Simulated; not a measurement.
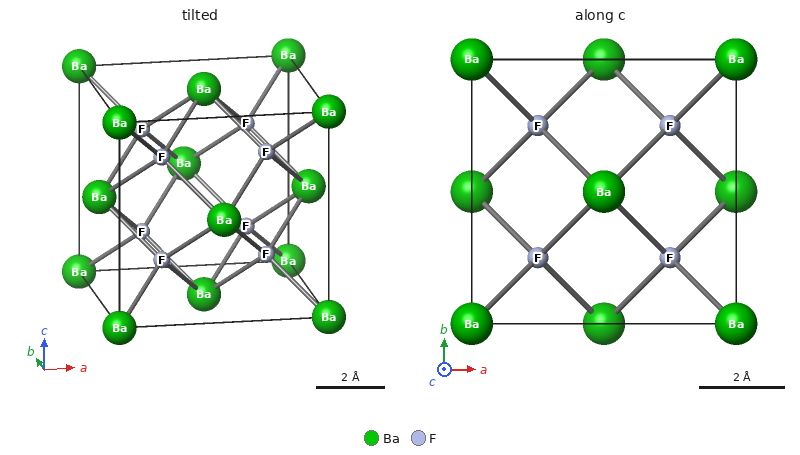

The figure gives a ball-and-stick picture of the atoms, viewed slightly off an axis and along the c axis. Lines trace the edges of the conventional unit cell. Cell: a = 6.28 Å, b = 6.28 Å, c = 6.28 Å, α = 90.00°, β = 90.00°, γ = 90.00°.

Note that this is a structure as deposited in the Crystallography Open Database, scaled to 103.9 % of the listed volume, and that it hasn't been relaxed. A calculation with the program used it as input.

Question: What structure is drawn here?

Answer: The solid is BaF₂. It is face-centred cubic, space group Fm-3m (No. 225). It belongs to the family called fluorite (CaF₂ type). In the cell are 4 Ba, 8 F, which makes 4 formula units. Around each Ba lie eight F in a cubic arrangement at about 2.7 Å. Each F has four Ba in a tetrahedral arrangement at about 2.7 Å. The bonds build a three-dimensional framework.

The calculation used an electronic-structure code, DFT, PAW plane waves, r2SCAN, with wavefunction cutoff 500 eV, k-points about 0.25 Å⁻¹ apart, Fermi-Dirac smearing of 0.1 eV, no spin polarisation.

Question: Metal or not?

Answer: An insulator at this level, with a gap of 7.26 eV on the k-mesh.

Question: What does a Bader analysis give?

Answer: Ba +1.72 e; F -0.86 e.

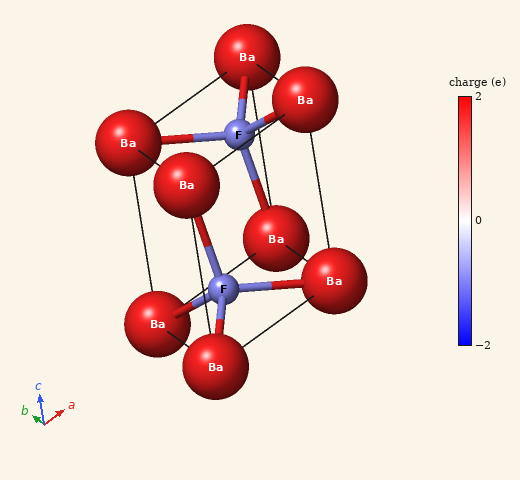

The atoms coloured by those charges. The run's cell of 3 atoms is drawn, so axes and origin can differ from the first picture.

Question: Has the structure come to rest?

Answer: No. All forces vanish to within 0.01 eV/Å. The pressure is -2.3 GPa, so the cell would contract.

Time and hardware: the run behind this (3 atoms in its input) took 16 s of wall time on one thread (processor not recorded). The program was a development build.
